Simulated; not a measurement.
Fermi surface of EuGe₂ (space group P-3m1, No. 164) from first principles.

```
Eu Ge
1.0
     4.35825    0.00000    0.00000
    -2.17913    3.77436    0.00000
     0.00000    0.00000    4.29063
Eu Ge
1 2
Cartesian
  0.0000 0.0000 0.0000
  2.1791 1.2581 2.2128
  0.0000 2.5162 2.0778
```

Level of theory: DFT LDA, scalar-relativistic, plane waves, PAW; levels and slopes on a dense k mesh at the converged density. Collinear spin polarisation. The levels come from a k mesh of 24×24×18 points. Unrelaxed database geometry (residual pressure −4 GPa). The cell comes from a database of computed structures, not from a measurement.

Four bands cross the Fermi level; this is a three-dimensional metal. Spin-up band 28 ends within 3 meV of the level without crossing it. The density of states at the Fermi level is 1.9 states/eV per primitive cell. The intraband plasma frequencies along the cartesian axes x, y and z of the cell as given are 4.4, 4.4 and 3.3 eV.

Spin-up band 26: two hole pockets in a ring or shell around K (each 5.7 % of the zone); mean Fermi speed 4.1 × 10⁵ m/s; weight Eu (71 %) and Ge (29 %).
Spin-up band 27: one electron pocket centred at A (3.8 % of the zone) and one electron pocket centred at Γ (0.53 % of the zone); mean Fermi speed 2.8 × 10⁵ m/s; weight Eu (66 %) and Ge (34 %).
Spin-down band 19: two hole pockets in a ring or shell around K (each 2.9 % of the zone); mean Fermi speed 8.4 × 10⁵ m/s; weight Ge (73 %) and Eu (27 %).
Spin-down band 20: an open sheet between a empty part that runs through the repeated zones in all directions and a filled one that does so in two; mean Fermi speed 6.1 × 10⁵ m/s; weight Ge (77 %) and Eu (23 %).
A pocket cut by a face of the zone is counted once with the part on the opposite face.
Weights are shares of the states' density in the atoms' Voronoi cells.

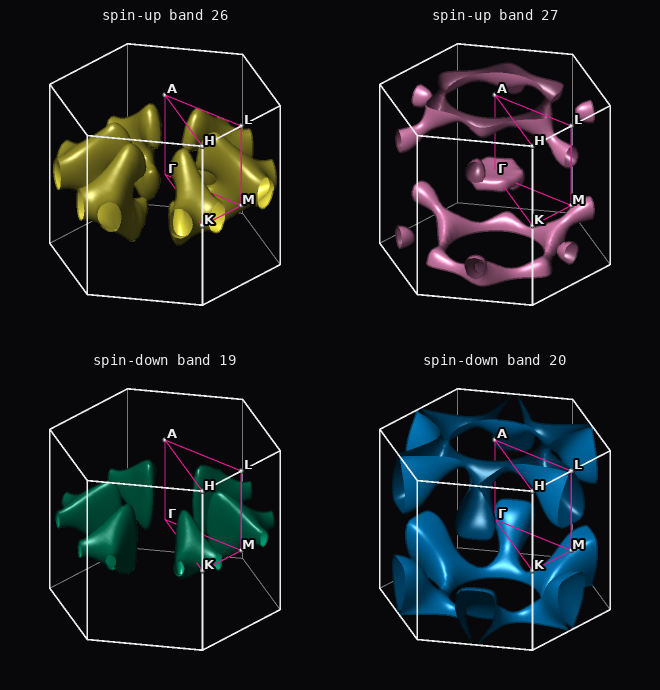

Each panel holds one band. The brighter face of a sheet looks towards empty states.

The f shell has no Hubbard term here, so f bands at the Fermi level, and with them the metal itself, can be an artefact. The run ends with a net moment of 6.9 μB a cell, the order reached from its starting moments, not necessarily the lowest. Spin-orbit coupling is left out; with Eu it can split, shift or remove sheets. A band edge lies within 0.03 eV of the Fermi level, so pockets and density of states there aren't settled. Necks and pockets thinner than about two mesh steps aren't resolved, so separate pockets may in truth be joined.

Time for the whole run: 7.4 min on 1 thread of Arm Neoverse N1, on a shared host, peak memory 1.8 GiB.
